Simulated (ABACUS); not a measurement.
**Energy of BaO along an even scaling of the cell**

System: BaO (2 atoms in the cell).
Method: Kohn-Sham DFT of a periodic cell, PBEsol, PseudoDojo NC SR 0.4.1 PBEsol standard, no spin polarisation (ABACUS 3.10.1).

The 7 runs differ only in the geometry, by an even scaling of the cell at fixed fractional positions. The structure derives from an entry of the Crystallography Open Database.

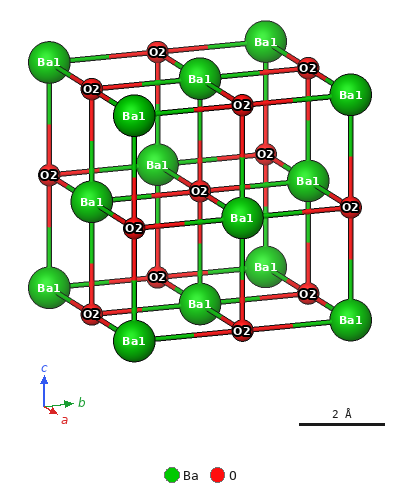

Figure 1. The structure of run 4 (ball-and-stick view of the cell 4 times as large as that of the calculation, set on its symmetry axes, seen slightly off an axis; atoms are numbered from 1 in the order of the input). An atom can appear more than once, as a periodic image.

**Input of run 4**
```
INPUT_PARAMETERS
suffix              BaO
calculation         scf
basis_type          pw
pseudo_dir          ./
symmetry            1
dft_functional      pbesol
ecutwfc             84
pseudo_rcut         7
nspin               1
nbands              12
ks_solver           dav
smearing_method     fd
smearing_sigma      0.00367493
scf_thr             1e-08
scf_nmax            100
mixing_type         broyden
mixing_beta         0.7
cal_force           1
cal_stress          1
kpar                4
```

**File STRU of run 4**
```
ATOMIC_SPECIES
Ba 137.3270 Ba.upf
O 15.9990 O.upf

LATTICE_CONSTANT
1.8897261246

LATTICE_VECTORS
0.0000000000 2.7500000000 2.7500000000
2.7500000000 0.0000000000 2.7500000000
2.7500000000 2.7500000000 0.0000000000

ATOMIC_POSITIONS
Direct

Ba
0.0
1
0.0000000000 0.0000000000 0.0000000000 1 1 1

O
0.0
1
0.5000000000 0.5000000000 0.5000000000 1 1 1
```

**File KPT of run 4**
```
K_POINTS
0
Gamma
8 8 8 0 0 0
```

Command:
```bash
OMP_NUM_THREADS=1 mpirun -np 4 abacus > log
```

Run 5 differs from it as follows:
```diff
-0.0000000000 2.7500000000 2.7500000000
-2.7500000000 0.0000000000 2.7500000000
-2.7500000000 2.7500000000 0.0000000000
+0.0000000000 2.7682124513 2.7682124513
+2.7682124513 0.0000000000 2.7682124513
+2.7682124513 2.7682124513 0.0000000000
```

**Results, with one run withheld**

```tsv
run	volume per atom (Å³)	free energy per atom, from the lowest run given (meV)	pressure (GPa)	gap on the mesh (eV)
1	19.549	23.44	5.97	1.57
2	19.965	10.68	3.88	1.67
3	20.381	3.05	2.01	1.75
4	20.797	0.00	0.34	1.83
5	21.213	?	?	?
6	21.629	5.75	−2.47	1.97
7	22.045	13.72	−3.67	2.03
```

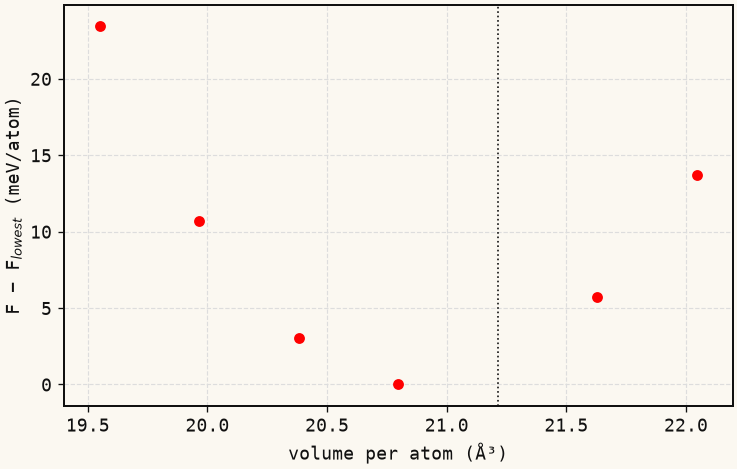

Figure 2. Free energy per atom of the runs given; the dotted line marks run 5.

What should run 5 give?

A cubic polynomial in V^(−2/3) (the Birch–Murnaghan form), fitted to the 6 runs given, misses them by under 0.01 meV per atom. With x = V^(−2/3) − 0.13266 Å⁻², it reads F = 0.34674 + 1085.4 x + 6.5458e+05 x² + 1.6052e+06 x³ (meV per atom). At run 5 it gives 1.05 meV per atom, and the run itself gives 1.05. The slope of the fit gives a pressure −dF/dV of −1.13 GPa there, and the run prints −1.15 GPa. The fit has its minimum at 20.892 Å³ per atom, where V d²F/dV² gives 77.1 GPa: the bulk modulus at this level, since symmetry fixes the shape and the positions. The gap on the mesh goes, without turning, from 1.57 eV in run 1 to 2.03 eV in run 7; run 5 has 1.90 eV. These are gaps of this functional on this mesh, which can miss the band edges; they aren't the measured gap.

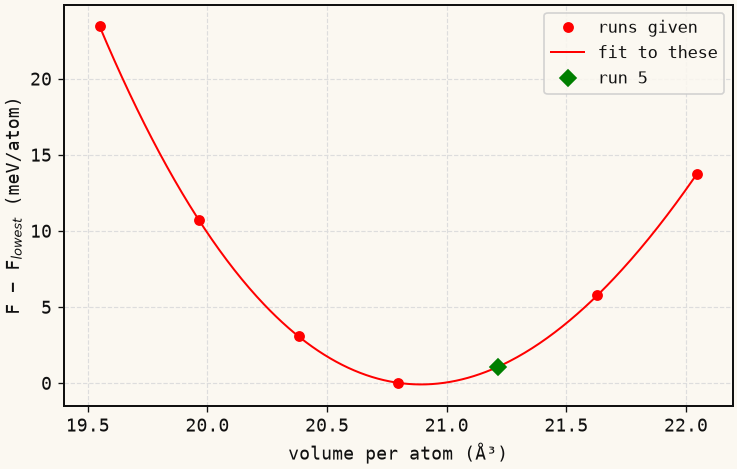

Figure 3. The fit and the withheld run.

**Some lines of the output (run 5)**
```
[...]
 E_Fermi        0.5513522459         7.5015321493
 E_Fermi        0.8154407299         11.0946403077
 E_Fermi        0.6893175070         9.3786458259
 E_Fermi        0.7085551526         9.6403874230
 E_Fermi        0.6936868986         9.4380944487
 E_Fermi        0.6970180720         9.4834173883
 E_Fermi        0.6970285905         9.4835604997
 E_Fermi        0.6969613826         9.4826460892
 E_KS(sigma->0) -89.3683239901       -1215.9184269761
 E_Fermi        0.6969675109         9.4827294692
 final etot is -1215.918427 eV
 EFERMI = 9.4827294692 eV
 TOTAL-PRESSURE: -11.529845 KBAR
 !FINAL_ETOT_IS -1215.9184269762117765 eV
```

Cost: 7 timed runs behind this (PBEsol equation of state; inputs of 2 atoms) took 3 to 3.6 s of wall time each (median 3.2 s), on 4 MPI ranks of AMD EPYC 9R45 (Zen 5). The hosts were shared with other jobs, which can slow a run.
